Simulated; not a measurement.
Consider YZn.

Space group Pm-3m.

```
Y Zn
1.0
     3.56000    0.00000    0.00000
     0.00000    3.56000    0.00000
     0.00000    0.00000    3.56000
Y Zn
1 1
Direct
  0.00000 0.00000 0.00000
  0.50000 0.50000 0.50000
```

Computed with DFT PBE, scalar-relativistic, plane waves, PAW.

Q: What makes up the frontier states of this crystal?

A: The calculation finds no gap at the Fermi level.
The states at the Fermi level: Y 4d (95 %) by Löwdin projection on a minimal orbital set; in space Y about 50 % and Zn about 50 %. The two measures disagree here: the projection uses a minimal set of atomic orbitals, while the spatial cells share out diffuse density by volume.

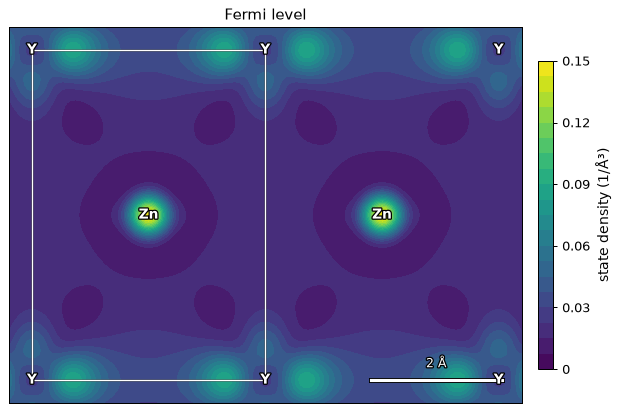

Computed densities of these states (window −0.25 to +0.25 eV about the Fermi level) on the (011̄) plane of the conventional cell.

In a PAW calculation such maps are meaningful between the atoms, not at the nuclei.

Cost of the run: 4.2 s on 1 thread of Arm Neoverse N1, on a shared host, peak memory 0.32 GiB.
